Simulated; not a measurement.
## Al2O3: single-point calculation

System: Al2O3 (R-3, 10 atoms in the cell).
Method: DFT, PBE, plane waves, PAW, no spin polarisation.

The structure derives from an entry of the Crystallography Open Database. Some settings of this run were made unusual or wrong on purpose.

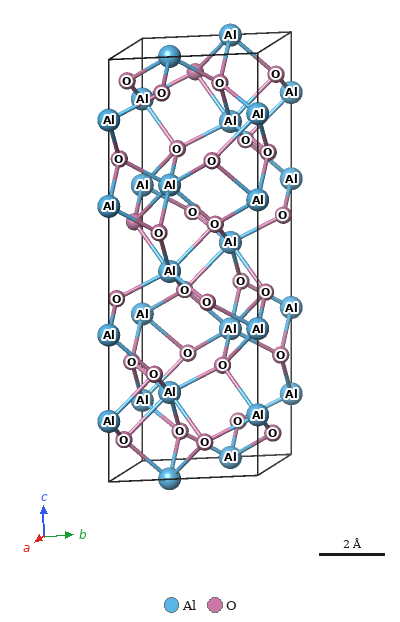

**Figure 1.** The structure as given in the input (ball-and-stick view of the cell 3 times as large as that of the calculation, set on its symmetry axes, seen slightly off an axis). An atom can appear more than once, as a periodic image. Near neighbours in the periodic cell (some may lie outside the picture): Al has 6 O at 1.86 to 2.03 Å; O has 4 Al at 1.86 to 2.03 Å.

Input file:
```yaml
crystal:
  lattice:
    - [2.4043544195, 1.3881546713, 4.3744828561]
    - [-2.4043544195, 1.3881546713, 4.3744828561]
    - [0.0, -2.7763093427, 4.3744828561]
  atoms:
    - { symbol: Al, position: [0.8567199011, 0.8567199011, 0.8567199011] }
    - { symbol: Al, position: [0.6524240369, 0.6524240369, 0.6524240369] }
    - { symbol: Al, position: [0.1432800989, 0.1432800989, 0.1432800989] }
    - { symbol: Al, position: [0.3475759631, 0.3475759631, 0.3475759631] }
    - { symbol: O, position: [0.056993943, 0.4446407582, 0.7475994737] }
    - { symbol: O, position: [0.7475994737, 0.056993943, 0.4446407582] }
    - { symbol: O, position: [0.4446407582, 0.7475994737, 0.056993943] }
    - { symbol: O, position: [0.943006057, 0.5553592418, 0.2524005263] }
    - { symbol: O, position: [0.2524005263, 0.943006057, 0.5553592418] }
    - { symbol: O, position: [0.5553592418, 0.2524005263, 0.943006057] }
basis:
  ecutwfc: 420
kpoints:
  mp_grid: { grid: [6, 5, 7] }
hamiltonian:
  xc: pbe
scf:
  occupations: { method: gaussian, width: 0.05 }
  max_iter: 80
output:
  forces: true
  eigenvalues: true
  stress: true
```

Machine: 2 threads of Arm Neoverse V1, 24 GiB of memory available, shared host.

Run as:
```bash
dft run input.yaml --threads 2 --pin off --max-ram 5120MiB --backend cpu --events-out ev --progress --plain --runs-dir out
```

Output:
```
Warning: crystal.symmetry: narrowed to the stabiliser of the k-point mesh — unitary ops 6 → 2; excluded 4 operations that carry a point of the 6×5×7 mesh (shift [0, 0, 0]) off the mesh (the run samples exactly the mesh kpoints.mp_grid names, as under crystal.symmetry.detect: false, and its converged state has the mesh's symmetry, not the crystal's; ε∞, the Born charges and the force constants of a linear response (`dielectric:` by the response, `phonons.method: dfpt`) are averaged over those of the crystal's operations that the state keeps within a tolerance, where `mesh_tensors`, `unaveraged_element` or `gamma_mean_max_change_ev_ang2` stands beside them; a row that `dielectric.field_direction` solves alone is averaged likewise, with nothing beside; a Γ-centred mesh of equal divisions is mapped onto itself by every operation and keeps the whole group, as does a half-shifted one under kpoints.further_shifts: images)
Engine: dft, aarch64-unknown-linux-gnu
Pseudopotentials: kind: paw
Pseudopotential: Al, paw, valence charge 3, recommended cutoff 420 eV (normal), Al.paw
Pseudopotential: O, paw, valence charge 6, recommended cutoff 420 eV (normal), O.paw
Functional definition: PBE
  parameter kappa = 0.804
  parameter beta = 0.06672455060314922
  exchange = pbe_x(kappa = kappa, mu = beta*pi^2/3)
  correlation = pbe_c(beta = beta)
Crystal: 10 atoms, lattice volume = 87.602 Å³
Basis set: ecut = 420 eV, 1707 PW (Γ), exchange–correlation on 72×72×72 points (8 copies of the dense FFT grid, shifted against one another)
Bands: 34, of which v1, the nominal top of the filled ones, is band 24 counted from 1 (23 counted from 0)
Symmetry: 2 space group operations
k-points: 106 of 210
Non-local potential: Al, projectors of the file, l = 0: 2, l = 1: 2, l = 2: 1
Non-local potential: O, projectors of the file, l = 0: 2, l = 1: 2, l = 2: 1
PAW form: soft (Blöchl's): semilocal exchange-correlation on the pseudo side does not see the compensation charge
PAW one-centre angular grid: Al, 110 points (default); XC on 64 Gauss nodes
PAW one-centre angular grid: O, 110 points (default); XC on 64 Gauss nodes
Initial density: superposition of atomic densities (neutral atoms: chi_scale 0, normalization atom), corrected by the library's trained network
Initial wavefunctions: pseudopotential atomic-orbital guess
Functional: x = pbe(κ = 0.804, μ = 0.2195149727645171), c = pbe(β = 0.06672455060314922)
SCF iter   1: F=—  HF=-5569.547413 eV  |F-HF|=—  |Δ(HF+E_count)|=         —  Δρ=1.69e-3  dr2=1.31e-3  ethr=1.77e-3  ⟨swp⟩=7.7  Hψ=19393  notcnv=0  defer=84
preconditioner: auto → Resta (q_TF=auto, 2.468 Å⁻¹)  ε∞=3.5  [insulator: Δε(μ)=5.816 eV  Ē_g=17.216 eV  σ=0.050 eV  W_gap=1.00  n_scr=20 (ndim 8)  ℏωp=27.5 eV  f_vac=0.000  D(μ)=0.00/eV (n_scr^D=0)  ε∞_Penn≈3.5]
SCF iter   2: F=—  HF=-5569.548997 eV  |F-HF|=—  |Δ(HF+E_count)|=   1.58e-3  Δρ=8.72e-4  dr2=2.94e-4  ethr=2.72e-6  ⟨swp⟩=2.0  Hψ=7047  notcnv=0  defer=218
SCF iter   3: F=—  HF=-5569.549592 eV  |F-HF|=—  |Δ(HF+E_count)|=   5.95e-4  Δρ=2.40e-4  dr2=3.03e-5  ethr=6.12e-7  ⟨swp⟩=2.0  Hψ=5086  notcnv=0  defer=128
automatic band count: iteration 3 solves 33 bands in place of 34: the levels show a gap, and the empty bands left out lie too high to hold charge; the band table lists the bands solved (type scf.n_extra_bands for more)
SCF iter   4: F=—  HF=-5569.549643 eV  |F-HF|=—  |Δ(HF+E_count)|=   5.16e-5  Δρ=5.19e-5  dr2=1.29e-6  ethr=6.31e-8  ⟨swp⟩=2.0  Hψ=5095  notcnv=0  defer=128
iter 5 did not close the SCF: its close was put off for the readings that it lacked (scf_convergence_deferred on its scf_iter line)
SCF iter   5: F=-5569.549644 eV  HF=-5569.549645 eV  |F-HF|=2.26e-8  |Δ(HF+E_count)|=   1.19e-6  Δρ=1.19e-5  dr2=6.56e-8  ethr=2.68e-9  ⟨swp⟩=2.0  Hψ=5550  notcnv=0  defer=128
SCF iter   6: F=-5569.549645 eV  HF=-5569.549645 eV  |F-HF|=4.11e-10  |Δ(HF+E_count)|=  3.33e-10  Δρ=3.50e-6  dr2=6.64e-9  ethr=1.37e-10  ⟨swp⟩=8.2  Hψ=15437  notcnv=0
SCF 1 converged in 6 iterations: F = -5569.549645 eV  dr2 = 6.64e-9
  greatest PAW one-centre occupation: 0.859 electrons in one spin orbital (limit 2), on the O atom at site 7 (counted from 0), in its partial waves of l = 0
```

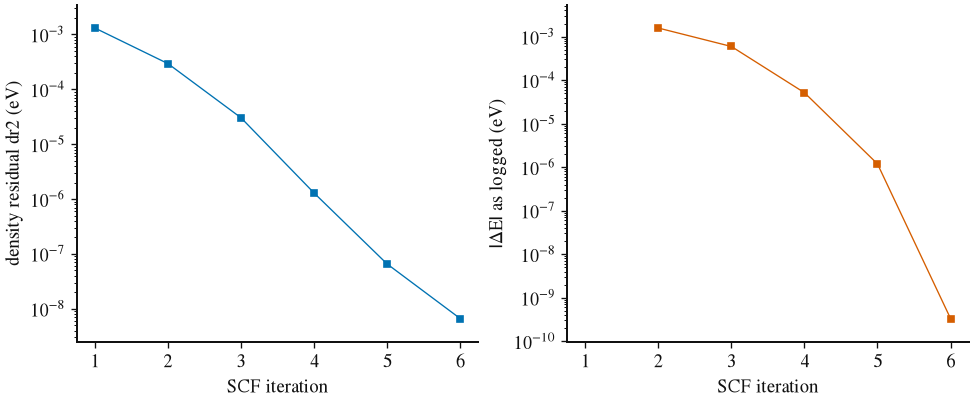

**Figure 2.** Convergence of the self-consistent field: density residual dr2 and size of the energy change against the SCF iteration. The residual falls at every step.

```
SCF converged after 6 iterations
Free energy (F): -5569.549645 eV
Harris-Foulkes:  -5569.549645 eV  (|F-HF|=4.11e-10)
Internal energy: -5569.549645 eV  (E = F + TS)
E sigma→0 (E₀):  -5569.549645 eV
Fermi energy:    10.275708 eV
--- Per-component energies (eV) ---
  E_band       = 52.891250
  E_kinetic    = 1178.516603
  E_local      = -2009.229126  (includes V_loc(G=0)·N_el)
  E_nonlocal   = 323.484957
  E_hartree    = 744.082722
  E_xc         = -612.330398
  E_vxc        = -695.433809  (∫ρ·V_xc dr)
  E_paw        = -2821.033688  (= ΣΔE_a)
  E_vpaw       = -232.627311  (= ΣTr[D̂ρ^β])
  E_aug_tail   = 0.015142  (compensation charges beyond the density's cutoff)
  E_ewald      = -2373.055858
  E_smearing   = -0.000000  (= −TS)
  E_closure    = -0.000000  (closes the sum)
  Σ components = -5569.549645   (vs F -5569.549645, Δ=0.00e0)
--- Forces (eV/Å), atoms counted from 1 ---
  atom   1  Al    -0.00002594     0.00000240    -0.45128275
  atom   2  Al     0.00002769    -0.00001920    -0.51587416
  atom   3  Al     0.00002594    -0.00000240     0.45128275
  atom   4  Al    -0.00002769     0.00001920     0.51587416
  atom   5  O      0.03290421    -0.04357380     0.01749102
  atom   6  O      0.02124996     0.05029799     0.01748826
  atom   7  O     -0.05422539    -0.00674672     0.01750025
  atom   8  O     -0.03290421     0.04357380    -0.01749102
  atom   9  O     -0.02124996    -0.05029799    -0.01748826
  atom  10  O      0.05422539     0.00674672    -0.01750025
  max |Σ_I F_I| component: 3.47e-18 eV/Å
--- Stress (GPa, compression-positive) ---
        0.359140       0.000208       0.000368
        0.000193       0.358829      -0.000395
        0.000345      -0.000419       0.472845
  P = ⅓ Tr σ = 0.3969 GPa (3.969 kbar)
--- Band table (eV; the first three rows and the last of 106) ---
  k-point 0: bands = ["-11.6349", "-9.4234", "-9.1624", "-9.1624", "-8.8610", "-8.8610", "0.6338", "1.5898", "1.9894", "1.9894", "3.0707", "3.1986", "3.1986", "4.1848", "4.4754", "5.9913", "5.9913", "6.1253", "6.1253", "6.8969", "6.8969", "7.3257", "7.3257", "7.3633", "13.1881", "16.2849", "17.6886", "18.6448", "18.6448", "18.7005", "19.5341", "19.5341", "19.6353"]
  k-point 1: bands = ["-11.5338", "-9.4651", "-9.2278", "-9.1825", "-8.9093", "-8.8673", "0.7460", "1.3836", "1.8520", "2.4702", "2.6044", "3.1286", "3.8927", "4.5940", "4.6998", "5.6093", "5.9419", "6.0257", "6.1958", "6.6446", "6.7455", "7.0707", "7.3029", "7.3315", "13.6686", "16.6560", "17.3794", "18.3373", "18.4089", "18.7486", "19.4217", "19.7497", "20.0625"]
  k-point 2: bands = ["-11.2424", "-9.7702", "-9.2161", "-9.2106", "-9.0203", "-8.9068", "0.9360", "1.4773", "1.5289", "2.4354", "3.0360", "3.4599", "4.6385", "4.7663", "5.2071", "5.3884", "5.5575", "5.7012", "6.0444", "6.0505", "6.6052", "6.9007", "7.1923", "7.2344", "14.7359", "16.9666", "17.3549", "17.7371", "17.9030", "18.5181", "19.5234", "19.7684", "20.0204"]
  k-point 105: bands = ["-10.4777", "-9.9520", "-9.8118", "-9.5297", "-9.0961", "-8.8246", "1.4520", "1.8794", "2.5211", "2.7619", "3.3923", "3.4295", "3.9272", "4.1877", "4.8427", "5.1502", "5.5853", "5.7641", "6.0672", "6.2474", "6.4405", "6.5610", "6.6484", "7.0134", "16.7229", "16.8971", "17.2485", "17.3520", "17.6122", "18.5047", "18.8035", "19.4654", "20.4362"]
```

What the run reported:

- outcome: converged
- space group (tolerance 0.01 Å): R-3 (148)
- electrons treated: 48
- free energy: −5569.5496 eV
- Fermi energy: 10.276 eV
- gap on the k-point mesh: 5.82 eV
- pressure: 0.40 GPa
- largest force (length of the vector): 0.516 eV/Å
- wall time: 9.7 s (CPU time 19 s)
- peak memory: 0.49 GiB

Remarks:

This input holds a deliberate fault: a mesh that breaks the symmetry (`kpoints.mp_grid.grid`). It hardly changed the energy here: the run converged to that of the sound run within 1 meV per atom. Warnings of the run: the k-point mesh lowers the symmetry that the run can use.
